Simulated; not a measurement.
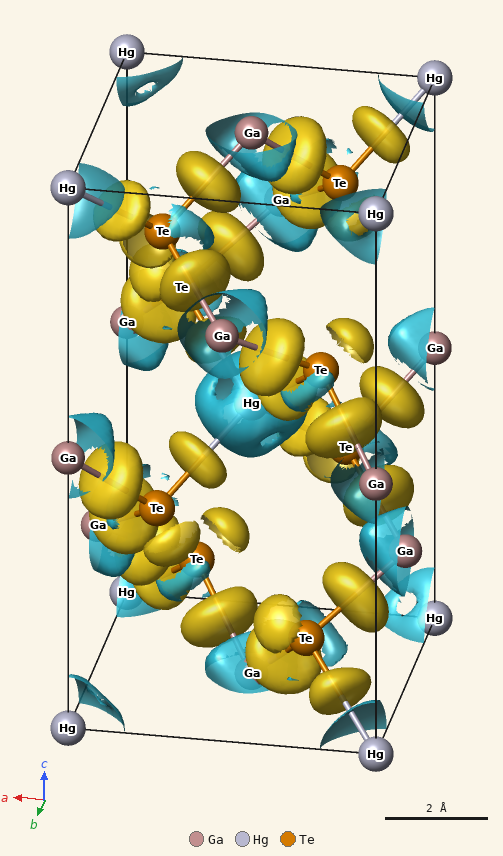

Figure 1: Ga$_{2}$HgTe$_{4}$. Bonding charge density, ρ(crystal) − Σ ρ(neutral atoms): yellow surfaces at +0.03 and cyan ones at −0.03 e/Å³, in the conventional cell seen at an oblique angle (the regions close to the nuclei are left out). Cores are masked to 0.8 Å (Ga), 0.9 Å (Hg) and 0.9 Å (Te).

Space group I-4. The cell comes from a database of computed structures, not from a measurement.

Method: DFT PBE, scalar-relativistic, plane waves, PAW.

In a PAW calculation such maps are meaningful between the atoms, not at the nuclei.

```xyz
14
Lattice="0.0000 -6.2032 0.0000 6.2032 0.0000 0.0000 0.0000 0.0000 11.9179" Properties=species:S:1:pos:R:3 pbc="T T T"
Ga    3.1016   -3.1016    0.0000
Ga    0.0000    0.0000    5.9590
Ga    3.1016    0.0000    2.9795
Ga    0.0000   -3.1016    8.9384
Hg    0.0000    0.0000    0.0000
Hg    3.1016   -3.1016    5.9590
Te    4.8058   -4.6788    4.3165
Te    1.7042   -1.5772   10.2755
Te    4.6260   -1.7042    1.6424
Te    1.5244   -4.8058    7.6014
Te    1.5772   -4.4990    1.6424
Te    4.6788   -1.3974    7.6014
Te    1.3974   -1.5244    4.3165
Te    4.4990   -4.6260   10.2755
```

**What does the deformation density say about the bonding?**

Ga–Te (2.64 Å): Δρ is +0.1 e/Å³ at the midpoint, where it peaks: a build-up of bond charge. Hg–Te (2.84 Å): Δρ is +0.06 e/Å³ at the midpoint. Over the whole cell, outside the masked cores, the largest gain, 0.1 e/Å³, lies 1.3 Å from a gallium nucleus and 1.3 Å from a tellurium one, and the largest loss lies at the edge of the masked core of Hg. The rearranged charge, half the integral of |Δρ|, is about 0.20 e an atom. Bader charges: Ga +0.61, Hg +0.10 and Te −0.33 e.

**Does the calculation give a gap?**

It is gapped, with a Kohn–Sham gap of 0.76 eV at the computed k-points.

Cost of the run: 74 s on 2 threads of Arm Neoverse V1, with other jobs on the host, peak memory 0.86 GiB.
